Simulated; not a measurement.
# Run report: Se, band-structure calculation (part 1 of 2)

System: Se (P3₁21, 3 atoms in the cell).
Method: DFT, HSE06, plane waves, PAW, no spin polarisation (unnamed code).

The structure derives from a Materials Project entry. The geometry comes from this level: r2scan-rvv10 (a point of a series of strains). It belongs to a series of runs on one base structure; here: hydrostatic strain -5.2%. Figures and captions count atoms from 1; the log counts them from 0 in places.

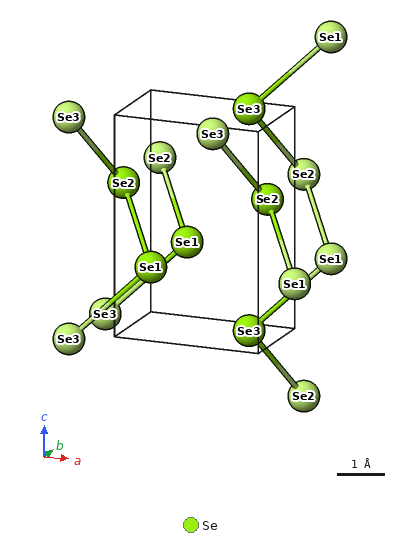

Fig. 1: The input geometry (ball-and-stick view of the cell of the calculation, seen slightly off an axis; neighbours outside the cell are drawn fainter; atoms are numbered from 1 in the order of the input). Near neighbours in the crystal (not all of them lie inside the picture): Se has 2 Se at 2.39 Å.

**Input file**
```yaml
crystal:
  lattice:
    - [4.069868447, 0.0, 0.0]
    - [-2.0349342235, 3.5246094652, 0.0]
    - [0.0, 0.0, 4.779230345]
  atoms:
    - { symbol: Se, position: [0.2527527597, 0.0, 0.3333333333] }
    - { symbol: Se, position: [0.0, 0.2527527597, 0.6666666667] }
    - { symbol: Se, position: [0.7472472403, 0.7472472403, 0.0] }
kpoints:
  mp_grid: { grid: [6, 6, 4] }
  band_path:
    path:
      - [0.0, 0.0, 0.0]
      - [0.5, 0.0, 0.0]
      - [0.3333333333, 0.3333333333, 0.0]
      - [0.0, 0.0, 0.5]
      - [0.5, 0.0, 0.5]
      - [0.3333333333, 0.3333333333, 0.5]
      - [0.35, 0.3, 0.5]
      - [0.0, 0.5, 0.5]
      - [0.0, 0.0, 0.481771]
    npoints: 1
hamiltonian:
  xc: hse06
scf:
  occupations: { method: fixed }
  n_extra_bands: 4
output:
  forces: true
  stress: true
  eigenvalues: true
  write_density: true
  write_potential: true
  elf: true
  volumetric_format: npy
```

Run on 4 threads of Intel Xeon (Sapphire Rapids), 32 GiB of memory available, shared host.

Command:
```bash
dft run input.yaml --threads 4 --pin off --max-ram 4608MiB --backend cpu --events-out ev --progress --plain --runs-dir out
```

**What the program printed**
```
Warning: output.stress: scf.convergence.dr2_threshold = 1e-7 eV (the SCF's general default) is looser than the 3e-10 eV advised for a printed stress (1e-10 eV for each atom of the cell: 3). What an SCF threshold leaves in a stress goes as its square root, and in the free energy as the threshold itself, and one threshold admits the most on a small cell: of the crystals measured, under no hybrid functional and no lock of the moments, on runs that ended without the residual-converged pass, on stresses that held no estimate of that error, the worst erred by over 100 MPa in a component at 1e-7 eV an atom and by under 5 at 1e-10. Set scf.convergence.dr2_threshold to 3e-10 eV or tighter. The threshold is an SCF's pass mark: one that does not reach it within its budget of iterations ends unconverged, or closes short of it on a stop that the run arms, and scf.convergence.dr2_threshold's page says what that costs each kind of run
Warning: output.stress: scf.exx.energy_threshold = 1e-6 eV is looser than the 3e-8 eV advised for a stress under a hybrid functional (1e-8 eV for each atom of the cell: 3). Every SCF of the exchange loop can meet its threshold on dr2 while the loop round them stops early: no threshold on dr2 bounds what that leaves in the stress. Set scf.exx.energy_threshold to 3e-8 eV or tighter. The threshold is the loop's pass mark: a loop that does not reach it within its budget of cycles ends unconverged, and scf.exx.energy_threshold's page has the law
scf.n_extra_bands = 4 over 24 filled bands (N_el = 48.0): the run solves 28 bands
Engine: dft, x86_64-unknown-linux-gnu
Pseudopotentials: kind: paw
Pseudopotential: Se, paw, valence charge 16, recommended cutoff 420 eV (normal), Se.paw
Functional definition: HSE06
  parameter a = 0.25
  parameter omega = 0.11/bohr
  exchange = pbe_x - a*pbe_x_sr(omega) + a*exact_x_sr(omega)
  correlation = pbe_c
davidson cushion auto → on  (no smearing: the cushion is to keep the highest requested band from converging to the state above it; pin scf.eigensolver.cushion to override)
Crystal: 3 atoms, lattice volume = 68.557 Å³
Basis set: ecut = 420 eV, 1347 PW (Γ), exchange–correlation on 60×60×64 points (8 copies of the dense FFT grid, shifted against one another)
Bands: 28, of which v1, the nominal top of the filled ones, is band 24 counted from 1 (23 counted from 0)
Symmetry: 6 space group operations
Space group: P3121 (ITA 152), of the structure as read, at distance tolerance 4.1e-5 Å
k-points: 24 of 144 (time reversal used)
Non-local potential: Se, projectors of the file, l = 0: 2, l = 1: 2, l = 2: 3, l = 3: 1
PAW form: soft (Blöchl's): semilocal exchange-correlation on the pseudo side does not see the compensation charge
PAW frozen core: Se, regenerated for the run's functional, and the local potential with it (the file was generated under x = pbe(κ = 0.804, μ = 0.2195149727645171), c = pbe(β = 0.06672455060314922))
PAW one-centre angular grid: Se, 590 points (default); XC on 64 Gauss nodes
Initial density: superposition of atomic densities (neutral atoms: chi_scale 0, normalization atom), corrected by the library's trained network
Initial wavefunctions: pseudopotential atomic-orbital guess
Functional: x = pbe(κ = 0.804, μ = 0.2195149727645171), c = pbe(β = 0.06672455060314922), warm-up for x = pbe(κ = 0.804, μ = 0.2195149727645171) + 0.25 (exact − pbe) at short range (hse, ω = 0.20786987370883472 Å⁻¹), c = pbe(β = 0.06672455060314922); HSE06 as pw.x's `hse` composes it (authors' and Libxc's form: `xc: wpbeh`)
SCF iter   1: F=—  HF=-16406.941732 eV  |F-HF|=—  |Δ(HF+E_count)|=         —  Δρ=2.39e-3  dr2=2.96e-3  ethr=1.77e-3  ⟨swp⟩=7.3  Hψ=2657  notcnv=0
preconditioner: auto → none  [insulator: Δε(μ)=0.329 eV  Ē_g=9.908 eV  n_scr=20 (ndim 8)  ℏωp=19.0 eV  f_vac=0.035]
SCF iter   2: F=—  HF=-16406.942162 eV  |F-HF|=—  |Δ(HF+E_count)|=   4.30e-4  Δρ=1.02e-3  dr2=4.38e-4  ethr=6.16e-6  ⟨swp⟩=3.3  Hψ=1767  notcnv=0
iter 3 solved again at ethr=2.81e-8 eV; its pass at ethr=9.13e-7 eV (dr2=1.35e-5 eV) is discarded
SCF iter   3: F=—  HF=-16406.942503 eV  |F-HF|=—  |Δ(HF+E_count)|=   3.41e-4  Δρ=1.64e-4  dr2=1.38e-5  ethr=2.81e-8  ⟨swp⟩=3.9  Hψ=3659  notcnv=0
SCF iter   4: F=-16406.942521 eV  HF=-16406.942516 eV  |F-HF|=4.98e-6  |Δ(HF+E_count)|=   1.23e-5  Δρ=6.72e-5  dr2=1.13e-6  ethr=2.81e-8  ⟨swp⟩=3.0  Hψ=2146  notcnv=0
SCF 1 stopped early in 4 iterations: F = -16406.942521 eV  dr2 = 1.13e-6
  greatest PAW one-centre occupation: 1.000 electrons in one spin orbital (limit 2), on the Se atom at site 1 (counted from 0), in its partial waves of l = 2
Initial density: handed on by an earlier stage of this run
Initial wavefunctions: those handed on with the density
Functional: x = pbe(κ = 0.804, μ = 0.2195149727645171) + 0.25 (exact − pbe) at short range (hse, ω = 0.20786987370883472 Å⁻¹), c = pbe(β = 0.06672455060314922); HSE06 as pw.x's `hse` composes it (authors' and Libxc's form: `xc: wpbeh`)
Exchange kernel: α = 0.2500, screened, ω = 0.2079 Å⁻¹, Wigner–Seitz truncation, v(0) = 1045.9580 eV·Å³, q-mesh 6×6×4, nearest image of the exchange supercell L = 19.12 Å, pair-density grid 15×15×18, without the augmentation charges, whose exchange is taken in its separable form by FFT convolution over the k-point mesh (sized by the pseudopotential files, 24×24×32 at the most), smooth part of the exact exchange by density-matrix convolution
Frozen-core exchange: fock
SCF iter   1: F=—  HF=-16411.112626 eV  |F-HF|=—  |Δ(HF+E_count)|=         —  Δρ=5.58e-3  dr2=1.08e-2  ethr=2.35e-8  ⟨swp⟩=8.2  Hψ=3749  notcnv=0
preconditioner: auto → none  [insulator: Δε(μ)=0.864 eV  Ē_g=11.268 eV  n_scr=20 (ndim 8)  ℏωp=19.0 eV  f_vac=0.034]
SCF iter   2: F=—  HF=-16411.098605 eV  |F-HF|=—  |Δ(HF+E_count)|=   1.40e-2  Δρ=2.49e-3  dr2=2.89e-3  ethr=2.35e-8  ⟨swp⟩=5.0  Hψ=3210  notcnv=0
SCF iter   3: F=—  HF=-16411.097831 eV  |F-HF|=—  |Δ(HF+E_count)|=   7.73e-4  Δρ=6.37e-4  dr2=1.85e-3  ethr=2.35e-8  ⟨swp⟩=4.0  Hψ=2685  notcnv=0
SCF iter   4: F=—  HF=-16411.112069 eV  |F-HF|=—  |Δ(HF+E_count)|=   1.42e-2  Δρ=8.91e-4  dr2=3.22e-4  ethr=2.35e-8  ⟨swp⟩=4.3  Hψ=2839  notcnv=0
SCF iter   5: F=—  HF=-16411.111940 eV  |F-HF|=—  |Δ(HF+E_count)|=   1.30e-4  Δρ=9.34e-5  dr2=5.54e-5  ethr=2.35e-8  ⟨swp⟩=4.0  Hψ=2662  notcnv=0
SCF iter   6: F=—  HF=-16411.112259 eV  |F-HF|=—  |Δ(HF+E_count)|=   3.20e-4  Δρ=1.68e-4  dr2=1.38e-5  ethr=1.06e-8  ⟨swp⟩=4.0  Hψ=2573  notcnv=0
SCF iter   7: F=-16411.112255 eV  HF=-16411.112255 eV  |F-HF|=1.04e-8  |Δ(HF+E_count)|=   4.02e-6  Δρ=6.25e-6  dr2=1.95e-6  ethr=1.06e-8  ⟨swp⟩=3.2  Hψ=1802  notcnv=0
SCF 2 stopped early in 7 iterations: F = -16411.112255 eV  dr2 = 1.95e-6
  Residual-converged pass: ⟨swp⟩=4.0  Hψ=2131  notcnv=0  max |occ|·‖R‖ = 6.0e-6 eV (tolerance 6.7e-6 eV)  dr2=1.94e-6  dr2_onsite=5.18e-9  max |Δocc| = 0.0e0
  greatest PAW one-centre occupation: 1.000 electrons in one spin orbital (limit 2), on the Se atom at site 0 (counted from 0), in its partial waves of l = 2
hybrid outer 1: dexx = +1.733e-2 eV, tail = 3.86e-4 eV
Exchange kernel: α = 0.2500, screened, ω = 0.2079 Å⁻¹, Wigner–Seitz truncation, v(0) = 1045.9580 eV·Å³, q-mesh 6×6×4, nearest image of the exchange supercell L = 19.12 Å, pair-density grid 15×15×18, without the augmentation charges, whose exchange is taken in its separable form by FFT convolution over the k-point mesh (sized by the pseudopotential files, 24×24×32 at the most), smooth part of the exact exchange by density-matrix convolution
Frozen-core exchange: fock
SCF iter   1: F=—  HF=-16411.112787 eV  |F-HF|=—  |Δ(HF+E_count)|=         —  Δρ=6.60e-5  dr2=1.52e-6  ethr=4.03e-6  ⟨swp⟩=2.0  Hψ=1488  notcnv=0
preconditioner: auto → none  [insulator: Δε(μ)=0.927 eV  Ē_g=11.294 eV  n_scr=20 (ndim 8)  ℏωp=19.0 eV  f_vac=0.035]
SCF iter   2: F=—  HF=-16411.112790 eV  |F-HF|=—  |Δ(HF+E_count)|=   3.48e-6  Δρ=2.83e-5  dr2=4.81e-7  ethr=2.59e-9  ⟨swp⟩=4.0  Hψ=2810  notcnv=0
SCF iter   3: F=—  HF=-16411.112790 eV  |F-HF|=—  |Δ(HF+E_count)|=   1.67e-7  Δρ=5.71e-6  dr2=2.61e-7  ethr=4.30e-10  ⟨swp⟩=3.0  Hψ=2158  notcnv=0
SCF iter   4: F=—  HF=-16411.112792 eV  |F-HF|=—  |Δ(HF+E_count)|=   1.42e-6  Δρ=8.92e-6  dr2=4.00e-8  ethr=2.84e-11  ⟨swp⟩=4.2  Hψ=2835  notcnv=0
SCF iter   5: F=—  HF=-16411.112792 eV  |F-HF|=—  |Δ(HF+E_count)|=   9.23e-9  Δρ=1.53e-6  dr2=5.49e-9  ethr=2.84e-11  ⟨swp⟩=3.0  Hψ=1753  notcnv=0
SCF iter   6: F=—  HF=-16411.112792 eV  |F-HF|=—  |Δ(HF+E_count)|=   3.32e-8  Δρ=1.78e-6  dr2=1.76e-9  ethr=1.17e-12  ⟨swp⟩=4.3  Hψ=2548  notcnv=0  defer=1
SCF iter   7: F=-16411.112792 eV  HF=-16411.112792 eV  |F-HF|=3.64e-12  |Δ(HF+E_count)|=  6.18e-10  Δρ=1.25e-7  dr2=1.91e-10  ethr=1.17e-12  ⟨swp⟩=3.0  Hψ=2160  notcnv=0
SCF 3 converged in 7 iterations: F = -16411.112792 eV  dr2 = 1.91e-10
  Residual-converged pass: ⟨swp⟩=2.0  Hψ=1375  notcnv=0  max |occ|·‖R‖ = 4.7e-7 eV (tolerance 5.4e-7 eV)  dr2=1.91e-10  dr2_onsite=1.22e-11  max |Δocc| = 0.0e0
  greatest PAW one-centre occupation: 1.000 electrons in one spin orbital (limit 2), on the Se atom at site 2 (counted from 0), in its partial waves of l = 2
hybrid outer 2: dexx = +2.047e-6 eV, tail = 1.03e-7 eV, Δε = 3.82e-3 eV (about 1.83e-4 eV left of the loop's levels), ΔF = 1.66e-2 eV/Å (tail 3.66e-3)
Exchange kernel: α = 0.2500, screened, ω = 0.2079 Å⁻¹, Wigner–Seitz truncation, v(0) = 1045.9580 eV·Å³, q-mesh 6×6×4, nearest image of the exchange supercell L = 19.12 Å, pair-density grid 15×15×18, without the augmentation charges, whose exchange is taken in its separable form by FFT convolution over the k-point mesh (sized by the pseudopotential files, 24×24×32 at the most), smooth part of the exact exchange by density-matrix convolution
Frozen-core exchange: fock
SCF iter   1: F=—  HF=-16411.112792 eV  |F-HF|=—  |Δ(HF+E_count)|=         —  Δρ=1.75e-6  dr2=1.17e-9  ethr=1.07e-9  ⟨swp⟩=2.3  Hψ=1495  notcnv=0
SCF iter   2: F=-16411.112792 eV  HF=-16411.112792 eV  |F-HF|=7.28e-12  |Δ(HF+E_count)|=   1.10e-9  Δρ=3.73e-7  dr2=1.87e-10  ethr=2.10e-12  ⟨swp⟩=4.0  Hψ=2729  notcnv=0
SCF 4 converged in 2 iterations: F = -16411.112792 eV  dr2 = 1.87e-10
  Residual-converged pass: ⟨swp⟩=2.0  Hψ=1264  notcnv=0  max |occ|·‖R‖ = 6.2e-7 eV (tolerance 6.4e-7 eV)  dr2=1.87e-10  dr2_onsite=1.81e-11  max |Δocc| = 0.0e0
```

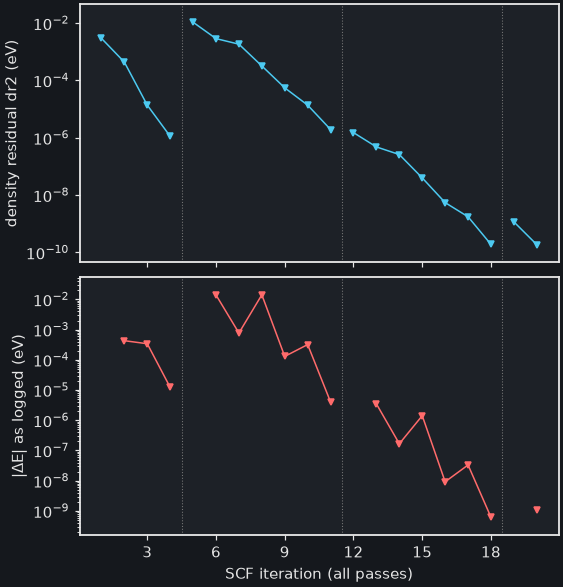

Fig. 2: Convergence of the self-consistent field: density residual dr2 and size of the energy change against the SCF iteration. The run starts with a semilocal functional; after that each stretch between dotted lines is one SCF of the hybrid functional between two exact rebuilds of the exchange operator by the outer loop. Early passes are stopped at a loose threshold. The passes take 4, 7, 7 and 2 iterations.

```
hybrid outer 3: dexx = +1.081e-9 eV, tail = 4.51e-10 eV, Δε = 5.57e-5 eV (about 8.47e-6 eV left of the loop's levels), ΔF = 5.57e-4 eV/Å (tail 3.85e-4)
NSCF: frozen V_eff on 9 k-points
hybrid SCF converged: 3 outer / 16 inner (+4 warm-up), last move |dexx| = 1.08e-9 eV, tail = 4.51e-10 eV
Stability not checked: this state was not tested for a lower state beside it, because the functional holds exact exchange (a hybrid, or Hartree-Fock), whose exchange loop this test does not read (fock_operator; see scf.lower_state_search)
Free energy (F): -16411.112792 eV
Frozen-core exchange: fock
Harris-Foulkes:  -16411.112792 eV  (|F-HF|=7.28e-12)
Internal energy: -16411.112792 eV  (E = F + TS)
E sigma→0 (E₀):  -16411.112792 eV
Fermi energy:    9.388994 eV
--- Per-component energies (eV) ---
  E_band       = -1264.670783
  E_kinetic    = 352.074635
  E_local      = -6994.406966  (includes V_loc(G=0)·N_el)
  E_nonlocal   = -1784.598103
  E_hartree    = 3473.929462
  E_xc         = -251.206492
  E_vxc        = -236.086685  (∫ρ·V_xc dr)
  E_exx        = -204.361411  (= α·E_x^exact, valence–valence)
  E_paw        = -5591.280306  (= ΣΔE_a)
  E_vpaw       = 859.211851  (= ΣTr[D̂ρ^β])
  E_aug_tail   = -0.001812  (compensation charges beyond the density's cutoff)
  E_ewald      = -5408.048860
  E_core_change = -3.212939  (= ΣΔE_core)
  E_smearing   = -0.000000  (= −TS)
  E_closure    = 0.000000  (closes the sum)
  Σ components = -16411.112792   (vs F -16411.112792, Δ=-3.64e-12)
--- Forces (eV/Å), atoms counted from 1 ---
  atom   1  Se    -0.28577389    -0.00000000     0.00000000
  atom   2  Se     0.14288694    -0.24748745    -0.00000000
  atom   3  Se     0.14288694     0.24748745    -0.00000000
  max |Σ_I F_I| component: 3.24e-17 eV/Å
--- Stress (GPa, compression-positive) ---
        4.877883       0.000000      -0.000000
        0.000000       4.877883      -0.000000
       -0.000000      -0.000000       8.106385
  P = ⅓ Tr σ = 5.9541 GPa (59.541 kbar)
--- Band table (eV; the first three rows and the last of 24) ---
  k-point 0: bands = ["-43.3652", "-43.3652", "-43.3249", "-43.3239", "-43.3239", "-43.2772", "-43.1406", "-43.1374", "-43.1374", "-43.0994", "-43.0994", "-43.0980", "-43.0666", "-43.0448", "-43.0448", "-9.0694", "-3.9283", "-3.9283", "4.4133", "5.1153", "5.1153", "6.4732", "6.4732", "8.0765", "11.5681", "11.5681", "11.5865", "16.2761"]
  k-point 1: bands = ["-43.3805", "-43.3450", "-43.3271", "-43.3261", "-43.3175", "-43.2849", "-43.1406", "-43.1392", "-43.1356", "-43.1005", "-43.0985", "-43.0980", "-43.0635", "-43.0496", "-43.0424", "-8.7086", "-5.9886", "-1.9200", "4.4927", "4.6579", "5.4177", "6.4754", "6.9880", "7.7975", "10.7875", "10.9087", "11.0377", "16.1080"]
```

The HSE06 single point behind this (3 atoms in its input) took 57 s of wall time on 4 threads of Intel Xeon Platinum 8488C (Sapphire Rapids). The machine was shared, so the time is rough. The unnamed code was a development build.
